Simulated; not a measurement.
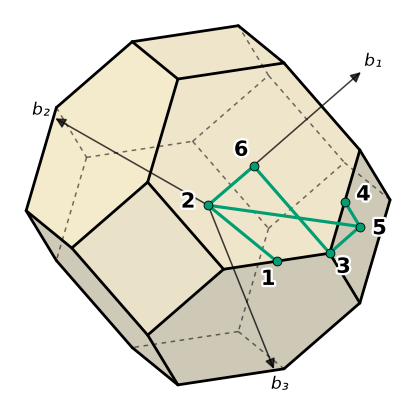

The first Brillouin zone of a face-centred cubic lattice (cF; extended symbol cF2) is drawn with its special points numbered. Crystal: ZnO, the geometry relaxed with DFT, PBEsol, plane waves, PAW. Symmetry computed with spglib at a tolerance of 0.002 Å; standard conventional cell.

a = 4.549 Å, b = 4.549 Å, c = 4.549 Å, α = 90.00°, β = 90.00°, γ = 90.00°.

Labels and path follow the convention of Hinuma et al. (2017), as computed by seekpath; the arrows show the directions of the reciprocal primitive vectors b₁, b₂, b₃, in which coordinates are given.

> Which special point is each number?

| no. | label | coordinates |
| --- | --- | --- |
| 1 | K | (3/8, 3/8, 3/4) |
| 2 | Γ | (0, 0, 0) |
| 3 | W | (1/2, 1/4, 3/4) |
| 4 | U | (5/8, 1/4, 5/8) |
| 5 | X | (1/2, 0, 1/2) |
| 6 | L | (1/2, 1/2, 1/2) |

Time and hardware: the PBEsol relaxation behind this (2 atoms in its input) needed 4.6 s on 2 threads of Arm Neoverse V1. The host was shared, and the program was a development build.
